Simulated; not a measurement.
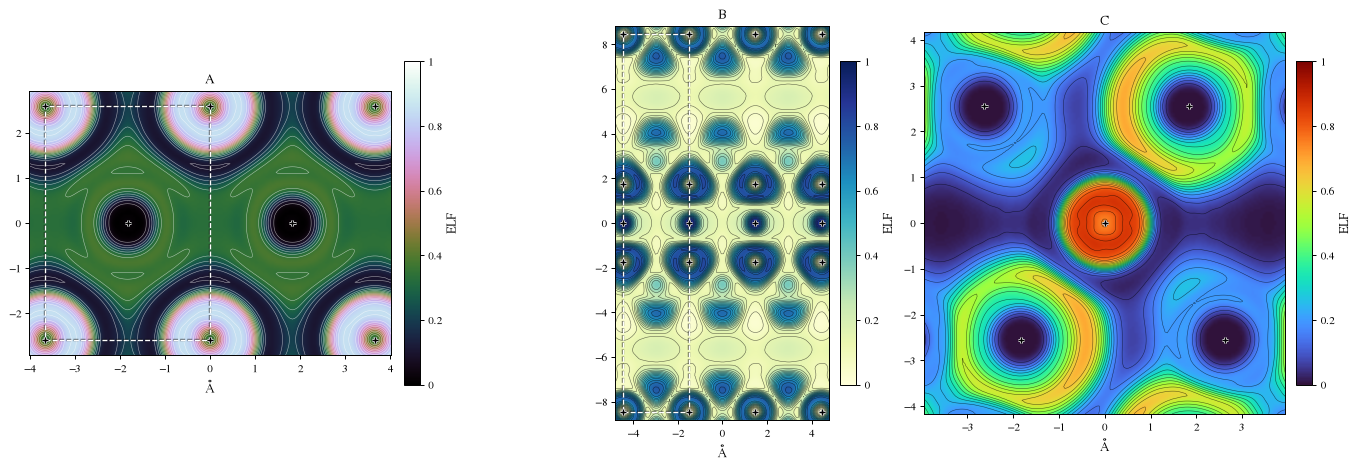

The electron localisation function of 3 systems, each on a plane through atoms (crosses mark nuclei in the plane).

These are results of an electronic-structure code, DFT PBEsol, scalar-relativistic, plane waves, PAW, not measurements.

System 1: CaZn2Sb2, the (110) plane of the conventional cell. Space group P-3m1; changed on purpose from its base cell (strain along c alone, the other axes held, atoms relaxed: -2.0 %).

```
Ca Zn Sb
1.0
     4.41096    0.00000    0.00000
    -2.20548    3.82000    0.00000
     0.00000    0.00000    7.19616
Ca Zn Sb
1 2 2
Direct
  0.00000 0.00000 0.00000
  0.33333 0.66667 0.63484
  0.66667 0.33333 0.36516
  0.33333 0.66667 0.25457
  0.66667 0.33333 0.74543
```

System 2: YTl, the (11̄0) plane of the conventional cell. Space group Pm-3m; computed pressure about 5 GPa in this cell.

System 3: TaCuN2, the (100) plane of the conventional cell. Space group R-3m; changed on purpose from its base cell (volume × 0.88, shape and atoms relaxed); computed pressure about 36 GPa in this cell; computed without spin polarisation.

```
Ta Cu N
1.0
     2.96193    0.00000    0.00000
    -1.48096    2.56511    0.00000
     0.00000    0.00000   16.95060
Ta Cu N
3 3 6
Direct
  0.33333 0.66667 0.16667
  0.00000 0.00000 0.50000
  0.66667 0.33333 0.83333
  0.00000 0.00000 0.00000
  0.66667 0.33333 0.33333
  0.33333 0.66667 0.66667
  0.00000 0.00000 0.10331
  0.66667 0.33333 0.43664
  0.33333 0.66667 0.76998
  0.66667 0.33333 0.23002
  0.33333 0.66667 0.56336
  0.00000 0.00000 0.89669
```

Question: Match each panel to its system.

Answer: Panel A is system 2, YTl: the plane holds Y and Tl. Y–Tl (3.17 Å): the ELF is about 0.25 at the midpoint and 0.10 at its lowest between the atoms (no localised pair shows between them). Panel B is system 3, TaCuN2: the plane holds Ta, Cu and N. Cu–N (1.75 Å): the ELF peaks at about 0.80 in the valence shell of N, 0.6 Å from its nucleus, and is about 0.30 at the midpoint. Panel C is system 1, CaZn2Sb2: the plane holds Ca, Zn and Sb. Ca–Sb (3.14 Å): the ELF peaks at about 0.65 in the valence shell of Sb, 1.4 Å from its nucleus, and is about 0.45 at the midpoint.

Wall times: PBEsol cell relaxation (2 atoms), 22 s on one thread of Arm Neoverse V2; PBEsol fixed-volume relaxation (4 atoms), 55 s on one thread of Arm Neoverse V1; PBEsol relaxation (5 atoms), 2.7 min on one thread of Arm Neoverse V1. Launch command of the longest: `dft run input.yaml --threads 1 --pin off --max-ram 2560MiB --backend cpu --events-out ev --progress --plain --runs-dir out`. The times give a sense of scale, and aren't a controlled comparison. The hosts were shared, so the times are rough. The program was a development build.
